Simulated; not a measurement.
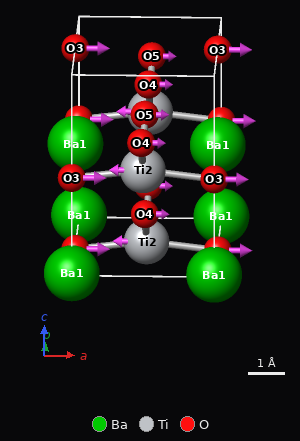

Lattice vibrations of crystalline BaTiO₃, space group Amm2 (No. 38), at the zone centre. The optical levels lie at 51i, 148, 153, 157, 264, 287, 292, 307, 338, 451, 474, 551 cm⁻¹. One mode is drawn. Displacements are drawn as pink arrows; their common scale and sign are arbitrary. A ball-and-stick model of the conventional cell (2 times the calculation's cell), seen from a free direction. Lengths and directions refer to the drawn axes. Only the shorter bonds are drawn.

Level of theory: DFT PBE, scalar-relativistic, plane waves, PAW. (plane-wave cutoff 420 eV; k-point mesh 8 × 8 × 8; occupations fixed; no spin polarisation)

Frequencies are those without the non-analytic (LO–TO) term.

Question: To which level does it belong?

Answer: The level at 51i cm⁻¹. This is the B₁ mode, the lowest optical level, infrared- and Raman-active by symmetry. The Ba atoms hardly move; the O (2a) and O (4e) sublattices move against the Ti sublattice, along a; the kinetic energy is shared as O 55 %, Ti 45 %. The frequency is imaginary, so the structure is unstable against this distortion. Freezing in the drawn pattern lowers the space group from Amm2 to Cm (No. 8). Its infrared intensity is 71 (D/Å)²/amu.

Cost: the PBE phonon run behind this needed 4.1 min of wall time on 4 threads of Arm Neoverse V1, with a peak memory of 2.3 GiB. Launch command: `dft run input.yaml --threads 4 --pin off --max-ram 12288MiB --backend cpu --events-out ev --progress --plain --runs-dir out`. The host was shared, so the time is rough. The program was a development build.
